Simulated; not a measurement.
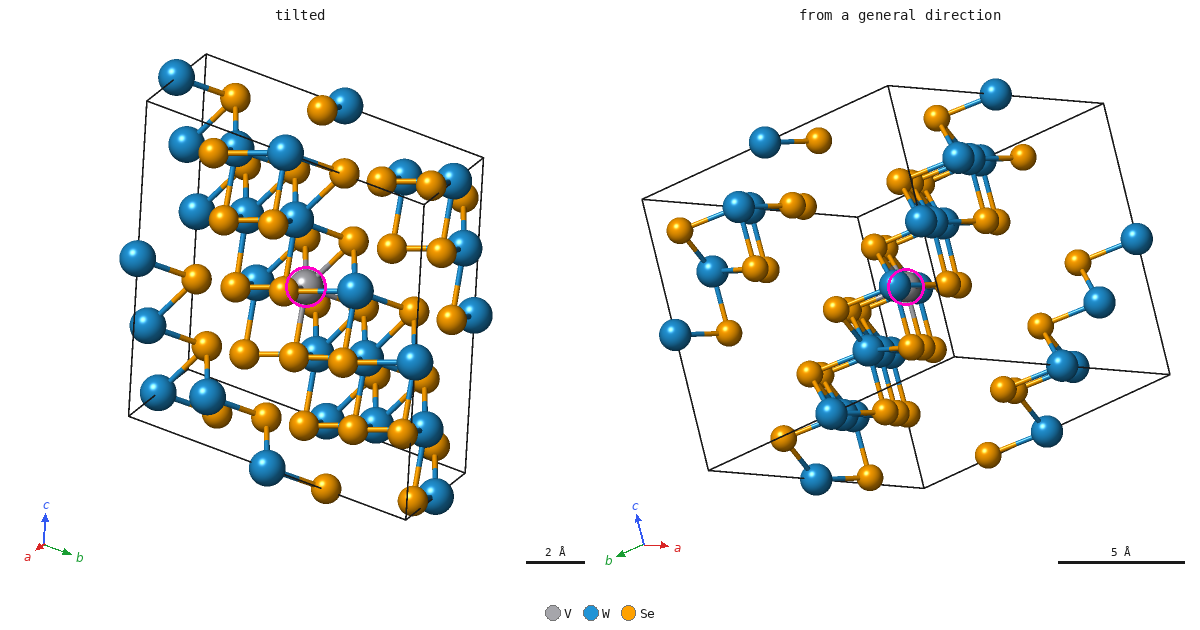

The crystal in a ball-and-stick representation, seen slightly off an axis and from a general direction. Lines trace the edges of the supercell. The host is WSe$_{2}$, in a cell of 48 sites, and the cell is neutral. A ring marks the defect's site.

Question: How does this supercell depart from the perfect host?

Answer: Vanadium on a tungsten site (a substitutional impurity). It is bonded to six Se in a trigonal prismatic arrangement at about 2.5 Å. Some metal-metal contacts may not be counted.

The numbers come from DFT PBE+D3(BJ), scalar-relativistic, plane waves, PAW, using plane waves up to 420 eV, a 2×2×2 sampling of the Brillouin zone, Gaussian smearing of 0.01 eV, collinear spins.

Question: Does the defect leave unpaired spin?

Answer: No net moment in this solution.

The atoms were relaxed in the host's cell with DFT PBE+D3(BJ), scalar-relativistic, plane waves, PAW.
